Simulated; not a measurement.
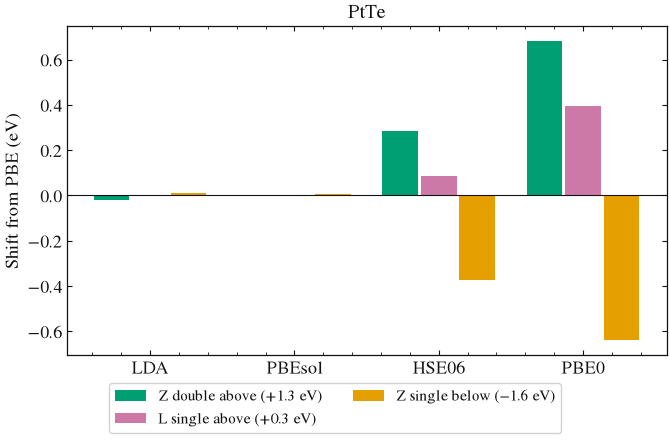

Levels near the Fermi level of PtTe, space group R-3m, 4 atoms in the primitive cell (a = 3.963 Å, c = 19.983 Å (hexagonal axes)), a metal, by five methods on one cell, as shifts from PBE. Each level is counted from the Fermi level of its run and named by k point, degeneracy (spin aside) and side; the legend gives its PBE energy. In reduced coordinates of the cell that was run, Z is (0.5, 0.5, 0.5) and L is (0.5, 0, 0).

Which method departs most from PBE, and how?

Answer. PBE0: it moves Z double above by +0.68 eV, L single above by +0.39 eV and Z single below by −0.64 eV. Exact exchange pushes filled levels down from the Fermi level and so widens the occupied bands.

```csv
method,Z double above (eV),L single above (eV),Z single below (eV)
LDA,1.23,0.32,−1.61
PBE,1.25,0.31,−1.62
PBEsol,1.25,0.31,−1.62
HSE06,1.54,0.40,−2.00
PBE0,1.93,0.71,−2.26
```

Settings. LDA: built-in PAW, 8×8×8 k mesh, 420 eV cutoff, Fermi-Dirac smearing of 0.05 eV. PBE: PBE with D3(BJ) dispersion, built-in PAW, 8×8×8 k mesh, 420 eV cutoff, Fermi-Dirac smearing of 0.1 eV. PBEsol: built-in PAW, 8×8×8 k mesh, 420 eV cutoff, Fermi-Dirac smearing of 0.05 eV. HSE06: built-in PAW, 6×6×6 k mesh, 420 eV cutoff, Fermi-Dirac smearing of 0.05 eV. PBE0: built-in PAW, 6×6×6 k mesh, 420 eV cutoff, Fermi-Dirac smearing of 0.05 eV. No run carries moments or holds spin-orbit coupling.

Spin-orbit coupling is left out, which matters for Pt and Te. LDA, PBEsol, HSE06 and PBE0: the PAW data sets were made with another functional. HSE06 and PBE0: the k mesh is thin for exact exchange. PBE0: unscreened exact exchange wrongly thins out the states at the Fermi level of a metal. The meshes or smearings differ, which moves the Fermi levels.

Run times: 5 timed runs behind this (inputs of 4 atoms) took 4.4 s to 3.8 min of wall time each (median 22 s), on 1 to 2 threads of various AMD EPYC and Intel Xeon processors, plus one NVIDIA H100 GPU for 2 of the runs. Among them: PBEsol single point, 6.9 s on one thread; LDA band structure, 22 s on one thread; PBE0 single point, 1.7 min on one NVIDIA H100 GPU, with 2 threads; HSE06 band structure, 3.8 min on one NVIDIA H100 GPU, with 2 threads. Each time covers all that its run computed. The hosts were shared, and the program was a development build.
